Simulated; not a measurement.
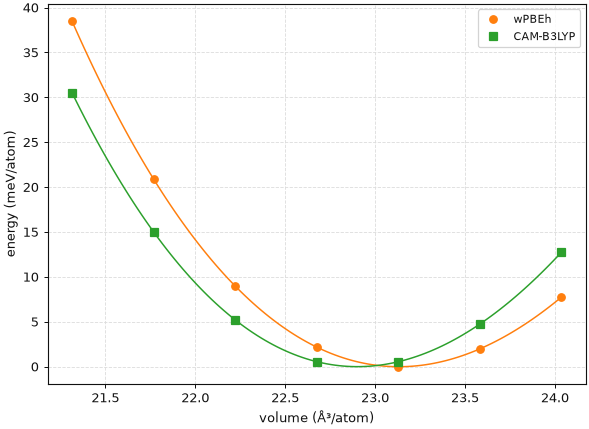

Plotted: energy against volume, with one curve for each functional, for AlAs (space group F-43m).

Computed with an electronic-structure code: plane-wave DFT, no spin polarisation; energies at scaled volumes of the given cell, shape and fractions fixed, counted from the fit's minimum, third-order Birch-Murnaghan fit. All runs: no spin polarisation.

k mesh 4×4×4; occupations Fermi–Dirac; smearing width 0.05 eV; potentials built-in PAW; wave cutoff 420 eV; density cutoff 1680 eV.

**Order the curves by fitted equilibrium volume, smallest first.**

CAM-B3LYP 22.901, wPBEh 23.132 Å³/atom.

**Order the curves by fitted bulk modulus, smallest first.**

wPBEh 75.1, CAM-B3LYP 78.8 GPa.

Keep in mind: coarse k mesh; the functional was run on potentials made for another functional (CAM-B3LYP).

Cost: 16 timed runs behind this (inputs of 2 atoms) needed 5.6 to 69 s of wall time each (median 9.3 s), on 2 threads of Arm Neoverse V1 or Arm Neoverse V2. The hosts were shared, and the program was a development build.
